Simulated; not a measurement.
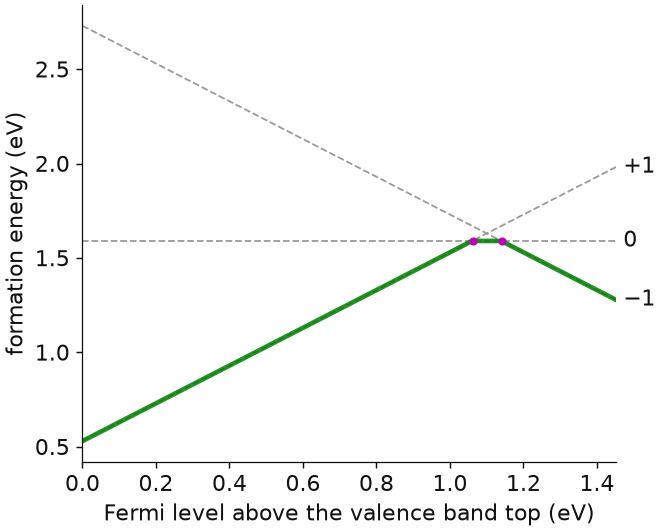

The picture above shows the formation energy of each charge state against the Fermi level for interstitial (added H) in MoS₂. The thick line follows the lowest charge state; the axis spans the host's computed gap.

Cell as given: a = 7.662 Å, b = 7.662 Å, c = 7.662 Å, α = 23.99°, β = 23.99°, γ = 23.99°; 3 atoms.

Method: charge states of a point defect in a periodic supercell, each relaxed, energies over the elements' standard states with the Fermi level at the host's valence band top, point-charge and potential alignment terms added, no band filling term, levels over that top; plane waves with PAW datasets; energies extrapolated to zero smearing. Level: PBE, allowed.

```tsv
setting	value
host atoms in supercell	39
wave cutoff	420 eV
k mesh	2×2×2
occupations	Gaussian
smearing width	0.01 eV
k shift	(0.5, 0.5, 0.5) (mesh steps)
start displacement	0 Å
defect kind	interstitial
added element	H
defect place	(0.5, 0.5312, 0.5312) (fraction of the host cell vector)
host gap	1.452 eV
static dielectric xx yy zz	(12.87, 12.87, 3.27)
```

Question: Where do the charge transition levels lie?

Answer: The stable charge changes at 1.06 eV (+1/0) and 1.14 eV (0/−1) above the valence band top.

Question: Which charge is stable in p-type, intrinsic and n-type conditions?

Answer: Of the charges run, the lowest is +1 at the valence band top, +1 at mid-gap and −1 at the conduction band bottom, 1.45 eV higher.

Limits of the calculation: a crossing between the sampled k points may be missed; charged cell in a neutralising background; coarse k mesh; potential alignment in doubt; small supercell; symmetry that the supercell leaves at the site kept.

The computed values:

| charge | formation energy with the Fermi level at the valence band top (eV) |
| --- | --- |
| +1 | 0.53 |
| 0 | 1.59 |
| −1 | 2.73 |

Wall times: PBE single point (39 atoms), 65 s on 4 threads of AMD EPYC (Zen 3); PBE relaxation (3 runs, 40 atoms), 2.3 to 15 min each on 4 threads of Intel Xeon 6975P-C (Granite Rapids). Launch command: `dft run input.yaml --threads 4 --pin off --max-ram 10240MiB --backend cpu --events-out ev --progress --plain --runs-dir out`. The times give a sense of scale, and aren't a controlled comparison. The machines were shared with other jobs. The program was a development build.
